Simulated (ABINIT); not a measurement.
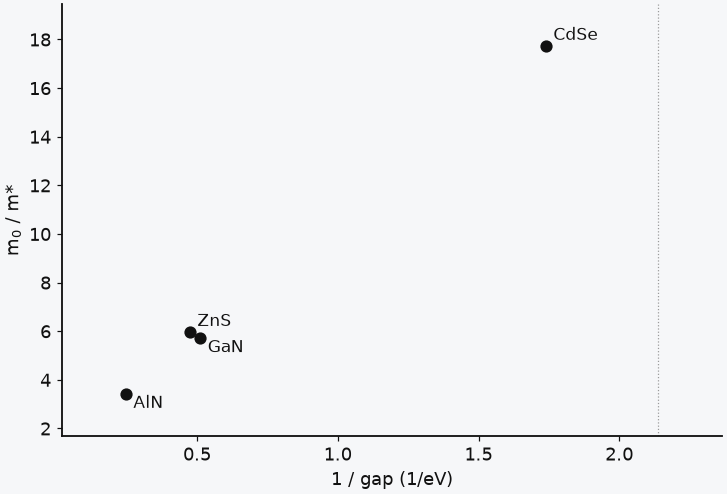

Inverse electron mass at the conduction-band bottom at Γ (harmonic mean of the principal masses, from density-functional perturbation theory in ABINIT) against the inverse direct gap on the same cell, functional and potentials, for wurtzite compounds. No spin polarisation, no spin-orbit coupling; potentials: PseudoDojo NC SR LDA v0.4.1 standard, PseudoDojo NC SR PBE v0.4.1 standard and PseudoDojo NC SR PBEsol v0.4.1 standard.

| compound | functional | a (Å) | gap at Γ (eV) | m*/m0 |
| --- | --- | --- | --- | --- |
| CdSe | PBEsol | 4.300 | 0.575 | 0.056 |
| GaN | LDA | 3.189 | 1.957 | 0.175 |
| ZnS | PBEsol | 3.811 | 2.110 | 0.168 |
| AlN | PBE | 3.128 | 4.057 | 0.293 |

GaAs (PBE, a = 3.994 Å) has a gap of 0.467 eV (dotted line). Estimate its electron mass.

Answer. The two-band k·p rule m0/m* = 1 + Ep/Eg turns each pair into an energy Ep: CdSe 9.6, GaN 9.2, ZnS 10.5 and AlN 9.8 eV, with a median of 9.7 eV. So the mass grows with the gap, as one nearly common Ep implies. With the median, m*/m0 = 1/(1 + 9.7/0.467) = 0.046. The run gives 0.031 (Ep = 14.7 eV), so the estimate is 49 % high.

This Ep is only what the two-band rule gives at this level of theory; tabulated Kane energies are larger. An understated gap makes such a mass too light. Spin-orbit coupling is left out, which matters for Se and As. The usual form of GaAs is zincblende. GaN: the cell was built from a pattern and not relaxed, so its bond lengths can be off. The usual form of ZnS is zincblende, though both occur.

Cost: 10 timed runs behind this (inputs of 4 atoms) needed 50 s to 21 min of wall time each (median 3.7 min), on one thread of various AMD EPYC, Arm Neoverse and Intel Xeon processors. For example: LDA single point, 94 s; PBE single point (2 runs), 71 s to 2.8 min each; PBEsol single point (2 runs), 4.3 to 5.8 min each. Launch command: `abinit run.abi > log 2>&1`. Each time covers all that its run computed. The hosts were shared, so the times are rough.
